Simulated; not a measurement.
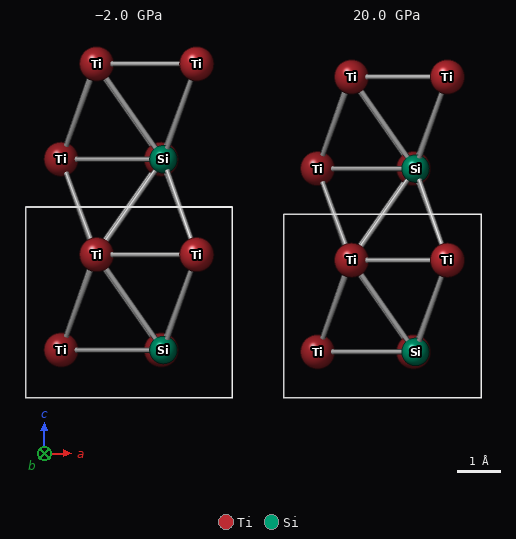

Crystalline Ti3Si (set up in P6_3/mmc), relaxed (cell and atoms) at several target pressures. The picture shows the first and the last member. The picture is a ball-and-stick view of the cell of the calculation, repeated 1 × 1 × 2 with one cell outlined, seen along the b axis.

Computed with an electronic-structure code: DFT r2SCAN, scalar-relativistic, plane waves, PAW. Settings: plane-wave cutoff 500 eV; k-point mesh 6 × 6 × 8; occupations gaussian; smearing width 0.1 eV; no spin polarisation; cell and atoms relaxed; force threshold 0.008 eV/Å.

| pressure (GPa) | volume (Å³/atom) | a (Å) | c (Å) |
| --- | --- | --- | --- |
| −2.0 | 15.671 | 5.656 | 4.525 |
| 0.0 | 15.446 | 5.629 | 4.504 |
| 2.0 | ? | ? | ? |
| 5.0 | 14.950 | 5.566 | 4.457 |
| 10.0 | 14.519 | 5.511 | 4.416 |
| 20.0 | 13.796 | 5.414 | 4.348 |

Question: One row is withheld. What does the calculation give there?

Answer: Murnaghan's form V = V₀(1 + B′P/B₀)^(−1/B′), with V₀ = 15.446 Å³ from the row at zero pressure, fits the other rows with B₀ = 144 GPa and B′ = 3.52 (largest miss 0.003 Å³). At 2.0 GPa it gives 15.446 × (1 + 3.52 × 2.0/144)^(−1/3.52) = 15.238 Å³ per atom. The calculation gives 15.237 Å³/atom (a = 5.603 Å, c = 4.484 Å). The estimate is 0.001 Å³/atom too high. From the first member to the last: Ti–Ti 2.916 → 2.788 Å, Si–Ti 2.828 → 2.707 Å, Ti–Ti 2.820 → 2.705 Å.

The whole series:

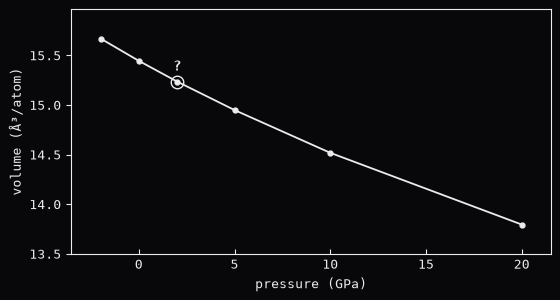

Each member starts from this one structure; whether another phase lies lower wasn't checked.

Time and hardware: 6 of the runs behind this (inputs of 8 atoms) took 39 to 49 s of wall time each (median 47 s), on 2 threads of Intel Xeon Platinum 8259CL (Skylake/Cascade Lake). Among them: r2SCAN cell relaxation, 46 s. Launch command: `dft run input.yaml --threads 2 --pin off --max-ram 5120MiB --backend cpu --events-out ev --progress --plain --runs-dir out`. The hosts were shared with other jobs. The program was a development build.
